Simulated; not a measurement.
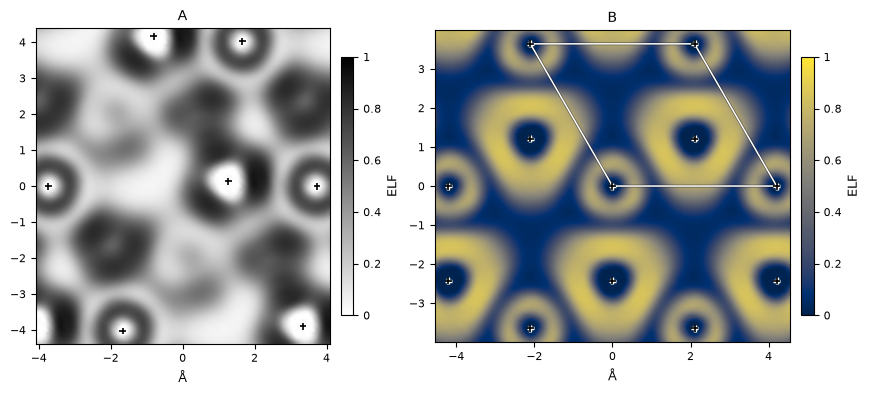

The ELF of 2 systems, each on a plane through atoms (crosses mark nuclei in the plane).

Computed with an electronic-structure code, Kohn-Sham DFT of a periodic cell, r2SCAN, built-in PAW.

System 1: TiP, the (001) plane of the conventional cell. Space group P6₃/mmc; a cell that goes back to a database of computed crystals (as listed there, or changed since), not necessarily the ambient phase.

System 2: P$_{2}$W, the (110) plane of the conventional cell. Space group C2/m.

```
W P
1.0
     8.48548    0.00000    0.00331
     0.00000    3.19069    0.00000
    -3.65255    0.00000    6.51613
W P
4 8
Direct
  0.15792 0.00000 0.70652
  0.65792 0.50000 0.70652
  0.34208 0.50000 0.29348
  0.84208 0.00000 0.29348
  0.39980 0.00000 0.59880
  0.89980 0.50000 0.59880
  0.10020 0.50000 0.40120
  0.60020 0.00000 0.40120
  0.36156 0.50000 0.97472
  0.86156 0.00000 0.97472
  0.13844 0.00000 0.02528
  0.63844 0.50000 0.02528
```

Q: Match each panel to its system.

A: Panel A is system 2, P$_{2}$W: the plane holds W and P. P–W (2.47 Å): the ELF peaks at about 0.90 in the valence shell of P, 0.7 Å from its nucleus, and is about 0.55 at the midpoint. Panel B is system 1, TiP: the plane holds Ti and P. Ti–P (2.43 Å): the ELF peaks at about 0.85 in the valence shell of P, 0.8 Å from its nucleus, and is about 0.55 at the midpoint.

Wall times: r2SCAN single point (4 atoms), 4.8 s on 2 threads of Intel Xeon Platinum 8375C (Ice Lake); r2SCAN cell relaxation (6 atoms), 96 s on 2 threads of Arm Neoverse V2. Launch command: `dft run input.yaml --threads 2 --pin off --max-ram 5632MiB --backend cpu --events-out ev --progress --plain --runs-dir out`. The times give a sense of scale, and aren't a controlled comparison. The hosts were shared, and the program was a development build.
